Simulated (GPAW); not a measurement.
System: rocksalt LiF, space group Fm-3m, 2 atoms in the primitive cell. Cell and atoms are relaxed at each pressure; at 0 GPa, cubic a = 3.981 Å. GPAW 26.7.0; PBEsol, PAW data sets generated in the run's folder for this functional, no spin polarisation, no spin-orbit coupling, 11×11×11 k mesh, 800 eV cutoff, Fermi-Dirac smearing of 0.05 eV.

At 0 GPa the lowest conduction level lies 9.20 eV (Γ) above the valence top at Γ.

**How does this level move from 0 GPa to 10 GPa?**

Γ rises by 0.96 eV. A straight line through the points has a slope of +95 at Γ (meV per GPa). The points bend away from straight lines by up to 0.03 eV, so these are means over the range.

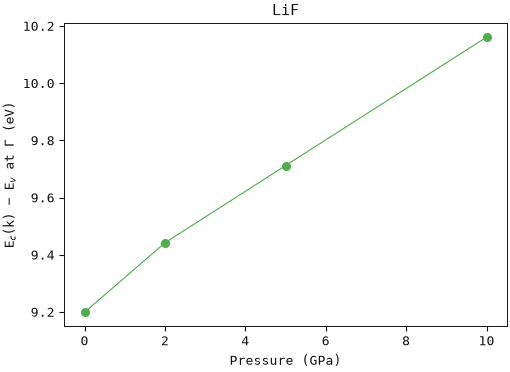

Lowest conduction level at Γ, counted from the valence-band top at Γ.

```
pressure  Γ (eV)  volume (Å³/atom)
   0 GPa    9.20              7.89
   2 GPa    9.44              7.68
   5 GPa    9.71              7.47
  10 GPa   10.16              7.15
```

Later steps reuse the first step's grids. LDA, GGA and most meta-GGA functionals understate gaps. A mesh with an odd division misses points of the zone boundary, where a smaller gap can lie.

Timing: 4 timed runs behind this (PBEsol cell relaxation; inputs of 2 atoms) took 38 to 52 s of wall time each, on one thread of Intel Xeon Platinum 8259CL (Skylake/Cascade Lake). The hosts were shared with other jobs, which can slow a run.
